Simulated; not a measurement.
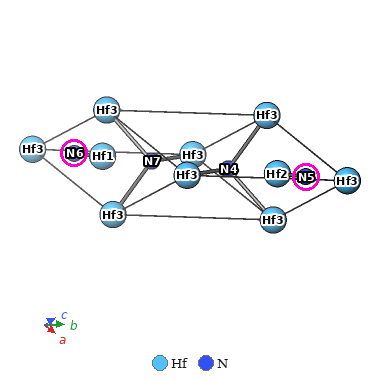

The system is Hf3N4 (R-3m, No. 166; 7 atoms in the cell); the picture shows the reference structure. The energy is mapped over a free internal coordinate and the cell. Coordinates scanned: (1) shift of N5 along [0 0 1] of the conventional cell, Cartesian (0 0 1), its symmetry partners moved as symmetry demands (measured in the relaxed cell); (2) c/a of the conventional cell at fixed volume. Nothing is relaxed (all other coordinates fixed). The grid has 5 × 5 points. Points are written as (first, second). Energies: meV/atom, counted from the lowest grid point. Method: DFT PBEsol, scalar-relativistic, plane waves, PAW. Settings: cutoff 520 eV, k-mesh 9×9×9, gaussian smearing 0.05 eV, no spin polarisation.

Its coordinates:

```xyz
7
Lattice="1.6923 0.9771 8.3160 -1.6923 0.9771 8.3160 0.0000 -1.9541 8.3160" Properties=species:S:1:pos:R:3 pbc="T T T"
Hf    0.0000    0.0000    5.5454
Hf    0.0000    0.0000   19.4025
Hf    0.0000    0.0000    0.0000
N     0.0000    0.0000   15.5096
N     0.0000    0.0000   21.6450
N     0.0000    0.0000    3.3029
N     0.0000    0.0000    9.4383
```

Range: shift of N5 along [0 0 1] of the conventional cell, Cartesian (0 0 1), its symmetry partners moved as symmetry demands (measured in the relaxed cell) from −0.243 to 0.243 Å; c/a of the conventional cell at fixed volume from 5.90 to 8.85.

### Predict the map.

The lowest grid point is at (0.000 Å, 7.37). It is the only kind of minimum in the scanned range. The highest grid point, (−0.243 Å, 5.90), lies 692 meV/atom above the lowest. Round the minimum the valley is somewhat tilted: raising the first coordinate shifts the best value of the second coordinate downwards (coupling k₁₂/√(k₁₁k₂₂) about 0.3).

```tsv
second ↓, first →	−0.243	−0.121	0.000	0.121	0.243
8.85	311	218	223	320	489
8.11	178	74	58	123	251
7.37	174	40	0	35	129
6.63	331	144	63	61	118
5.90	692	411	259	200	208
```

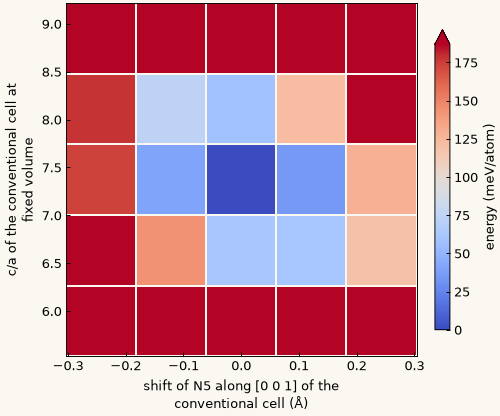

In the figure: one coloured cell a grid point, one colour for all values above the top of the scale.

The whole map (25 points run) took 18 min on 2 threads of Arm Neoverse N1, on a shared host.

PAW datasets: the set soft_1.
